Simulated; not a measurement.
# Ta$_{2}$N: 8 runs along one coordinate

System: Ta$_{2}$N (P-1, 3 atoms in the cell).
Method: DFT PBEsol, scalar-relativistic, plane waves, PAW, PAW set soft_1, no spin polarisation.

The 8 runs differ only in the geometry, by a strain of the cell at fixed fractional positions. Against run 4, the strain is εzz = η. The structure derives from a Materials Project entry.

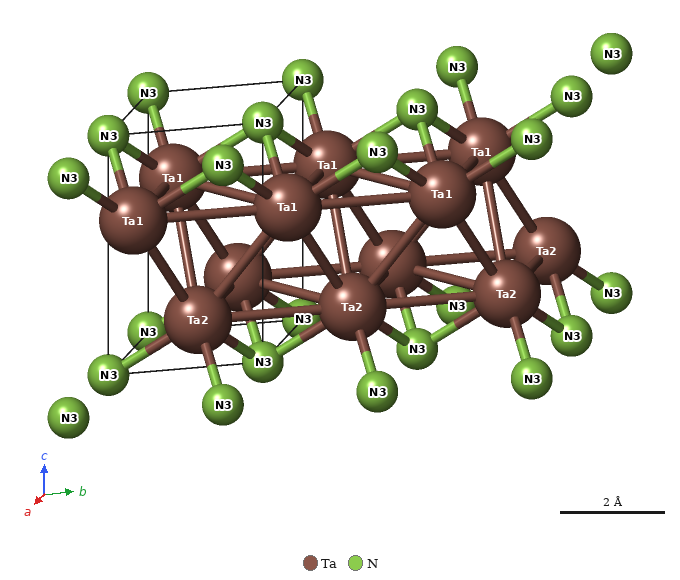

Figure 1. The structure of run 4 (ball-and-stick view of the cell of the calculation, repeated 2 × 3 × 1, seen slightly off an axis; atoms are numbered from 1 in the order of the input). An atom can appear more than once, as a periodic image.

## Input of run 4
```yaml
crystal:
  lattice:
    - [3.078259549, -0.0538695421, 0.0]
    - [-1.5857821664, 2.6927857399, 0.0]
    - [0.0, 0.0, 4.823932937]
  atoms:
    - { symbol: Ta, position: [0.6666666667, 0.3333333333, 0.7463700642] }
    - { symbol: Ta, position: [0.3333333333, 0.6666666667, 0.2536299358] }
    - { symbol: "N", position: [0.0, 0.0, 0.0] }
basis:
  ecutwfc: 520.0
kpoints:
  mp_grid: { grid: [15, 15, 8] }
hamiltonian:
  xc: pbesol
  pseudopotentials: { kind: paw, paw: { folder: soft_1 } }
scf:
  occupations: { method: gaussian, width: 0.15 }
output:
  forces: true
  stress: true
  eigenvalues: true
```

Command:
```bash
dft run input.yaml --threads 2 --pin off --max-ram 4096MiB --backend cpu --events-out ev --progress --plain --runs-dir out
```

Lattice vectors (Å) and fractional positions of run 4:
```
   3.078260   -0.053870    0.000000
  -1.585782    2.692786    0.000000
   0.000000    0.000000    4.823933
Ta  0.666667  0.333333  0.746370
Ta  0.333333  0.666667  0.253630
N   0.000000  0.000000  0.000000
```

Run 2 differs from it as follows:
```diff
-    - [0.0, 0.0, 4.823932937]
+    - [0.0, 0.0, 4.5706764578]
```

## Results, with one run withheld

| run | strain parameter η (%) | free energy per atom, from the lowest run given (meV) | pressure (GPa) |
| --- | --- | --- | --- |
| 1 | −7.0000 | 108.92 | 26.63 |
| 2 | −5.2500 | ? | ? |
| 3 | −1.7500 | 6.28 | 5.98 |
| 4 | 0.0000 | 0.00 | 0.35 |
| 5 | 1.7500 | 5.15 | −4.72 |
| 6 | 3.5000 | 20.35 | −9.28 |
| 7 | 5.2500 | 44.38 | −13.38 |
| 8 | 7.0000 | 76.27 | −17.05 |

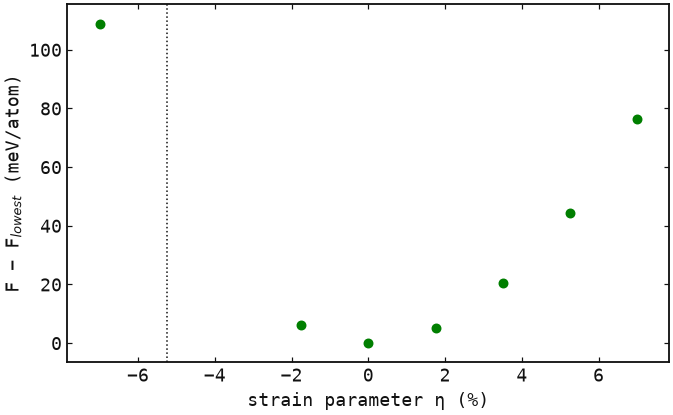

Figure 2. Free energy per atom of the runs given; the dotted line marks run 2.

What should run 2 give?

A cubic polynomial in the coordinate, fitted to the 7 runs given, misses them by at most 0.15 meV per atom. With x = η − 1.2500, it reads F = 2.4736 + 4.2685 x + 1.7313 x² − 0.04241 x³ (meV per atom). At run 2 it gives 59.52 meV per atom, and the run itself gives 59.12. The fit has its minimum at η = 0.0685 %.

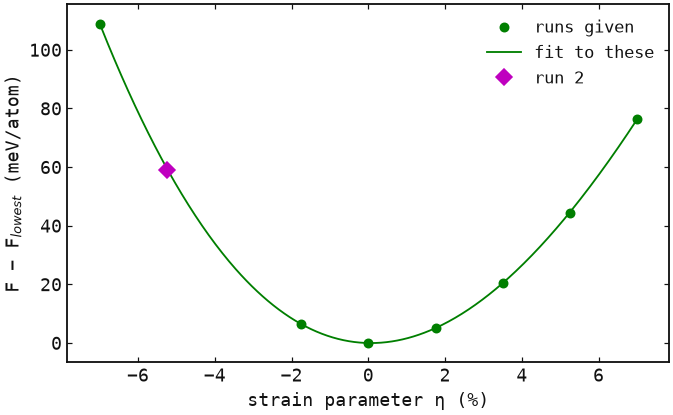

Figure 3. The fit and the withheld run.

## Output, shortened to warnings, some set-up lines, iterations and results (run 2)
```
Warning: [file] the record states the generating functional pbe (its physics header spells it `PBE`), which answers neither for hamiltonian.xc's functional nor for the pbesol family's — results may be inconsistent (PPs are generated against a specific XC)
Warning: [file] the record states the generating functional pbe (its physics header spells it `PBE`), which answers neither for hamiltonian.xc's functional nor for the pbesol family's — results may be inconsistent (PPs are generated against a specific XC)
Basis set: ecut = 520 eV, 1003 PW (Γ), exchange–correlation on 48×48×72 points (8 copies of the dense FFT grid, shifted against one another)
Symmetry: 2 space group operations
k-points: 901 of 1800
Initial density: superposition of atomic densities (chi_scale 0.1, normalization cell, long waves kept (reshape's long-wave potential 0.03 eV rms))
[...]
SCF iter   1: F=—  HF=-19996.603505 eV  |F-HF|=—  |Δ(HF+E_count)|=         —  Δρ=5.58e-2  dr2=2.72e0  ethr=3.10e-3  ⟨swp⟩=4.9  Hψ=70920  notcnv=0
SCF iter   2: F=—  HF=-19996.278431 eV  |F-HF|=—  |Δ(HF+E_count)|=   3.25e-1  Δρ=3.92e-2  dr2=1.45e0  ethr=3.10e-3  ⟨swp⟩=2.0  Hψ=28866  notcnv=0  defer=200
SCF iter   3: F=—  HF=-19995.933031 eV  |F-HF|=—  |Δ(HF+E_count)|=   3.45e-1  Δρ=1.02e-2  dr2=4.95e-2  ethr=3.10e-3  ⟨swp⟩=2.6  Hψ=30293  notcnv=0  defer=200
SCF iter   4: F=—  HF=-19995.922068 eV  |F-HF|=—  |Δ(HF+E_count)|=   1.10e-2  Δρ=1.25e-3  dr2=2.26e-4  ethr=1.60e-4  ⟨swp⟩=1.6  Hψ=27545  notcnv=0  defer=194
SCF iter   5: F=—  HF=-19995.922013 eV  |F-HF|=—  |Δ(HF+E_count)|=   5.50e-5  Δρ=1.57e-4  dr2=1.55e-5  ethr=7.28e-7  ⟨swp⟩=2.2  Hψ=24407  notcnv=0  defer=194
SCF iter   6: F=—  HF=-19995.922013 eV  |F-HF|=—  |Δ(HF+E_count)|=   6.37e-7  Δρ=4.47e-5  dr2=1.23e-6  ethr=5.01e-8  ⟨swp⟩=2.0  Hψ=29217  notcnv=0  defer=194
SCF iter   7: F=-19995.922012 eV  HF=-19995.922012 eV  |F-HF|=2.06e-8  |Δ(HF+E_count)|=   3.57e-7  Δρ=7.97e-6  dr2=2.81e-8  ethr=3.23e-10  ⟨swp⟩=7.0  Hψ=82369  notcnv=0
SCF 1 converged in 7 iterations: F = -19995.922012 eV  dr2 = 2.81e-8
SCF converged after 7 iterations
Free energy (F): -19995.922012 eV
Harris-Foulkes:  -19995.922012 eV  (|F-HF|=2.06e-8)
Internal energy: -19995.912061 eV  (E = F + TS)
E sigma→0 (E₀):  -19995.917037 eV
Entropy (-TS):   -0.009951 eV (-3.317 meV/atom)
Fermi energy:    21.127031 eV
--- Per-component energies (eV) ---
  E_band       = -131.298066
  E_kinetic    = 924.517409
  E_local      = -1134.295867  (includes V_loc(G=0)·N_el)
  E_nonlocal   = 18.460551
  E_hartree    = 419.110498
  E_xc         = -700.506791
  E_vxc        = -547.099668  (∫ρ·V_xc dr)
  E_paw        = -16486.702335  (= ΣΔE_a)
  E_vpaw       = -231.102626  (= ΣTr[D̂ρ^β])
  E_aug_tail   = 0.000040  (compensation charges beyond the density's cutoff)
  E_ewald      = -3036.951091
  E_core_change = 0.455524  (= ΣΔE_core)
  E_smearing   = -0.009951  (= −TS)
  E_closure    = 0.000000  (closes the sum)
  Σ components = -19995.922012   (vs F -19995.922012, Δ=0.00e0)
--- Forces (eV/Å), atoms counted from 1 ---
  atom   1  Ta     0.05160821     0.00043719     0.05163636
  atom   2  Ta    -0.05160821    -0.00043719    -0.05163636
  atom   3  N      0.00000000     0.00000000     0.00000000
  max |Σ_I F_I| component: 0.00e0 eV/Å
--- Stress (GPa, compression-positive) ---
       14.231151       6.607823      -2.392286
        6.607823      14.213207      -0.116406
       -2.392286      -0.116406      28.768769
  P = ⅓ Tr σ = 19.0710 GPa (190.710 kbar)
```

Warnings of the run: the PAW datasets were made with another functional. Spin–orbit coupling is left out, which matters for Ta. The cell holds an odd number of electrons but the run has no spin polarisation.

Cost: 8 timed runs behind this (PBEsol single point; inputs of 3 atoms) took 12 to 14 s of wall time each (median 13 s), on 2 threads of Intel Xeon 6975P-C (Granite Rapids). The hosts were shared, and the program was a development build.
